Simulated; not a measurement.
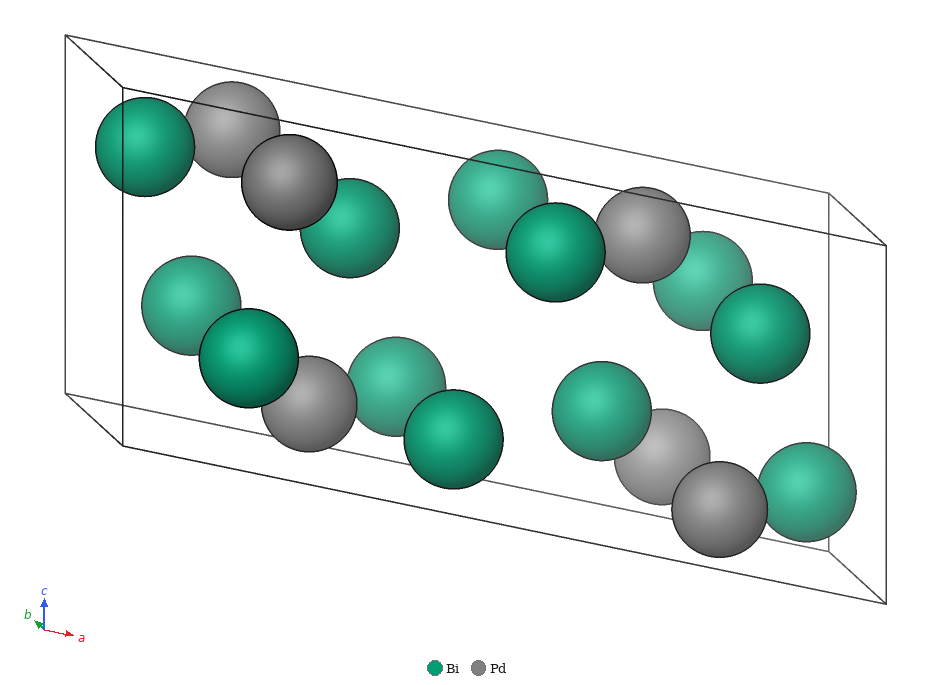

The structure above is drawn in spheres-only style and viewed slightly off an axis. Atoms at the boundary of the conventional unit cell (the box) are drawn once for each face, edge or corner they touch.

Lattice: a = 12.728 Å, b = 4.288 Å, c = 5.780 Å, α = 90.00°, β = 104.02°, γ = 90.00°.

> Determine the stoichiometry.

Bi2Pd. The cell holds 8 Bi, 4 Pd, counting shared atoms by their share.

> Which of the Bravais lattices applies?

Base-centred monoclinic.

> Which of the 230 space groups is it?

C2/m (No. 12), with Bi on 4i, Bi on 4i and Pd on 4i.

Origin of the cell: a structure as deposited in the Crystallography Open Database, scaled to 102.8 % of the listed volume. Atoms and cell were optimised with the program, DFT, PAW plane waves, r2SCAN+U.

Time and hardware: the run behind this (6 atoms in its input) needed 3.3 min of wall time on 2 threads of Arm Neoverse V1, with a peak memory of 1.3 GiB. The host was shared with other jobs. The program was a development build.
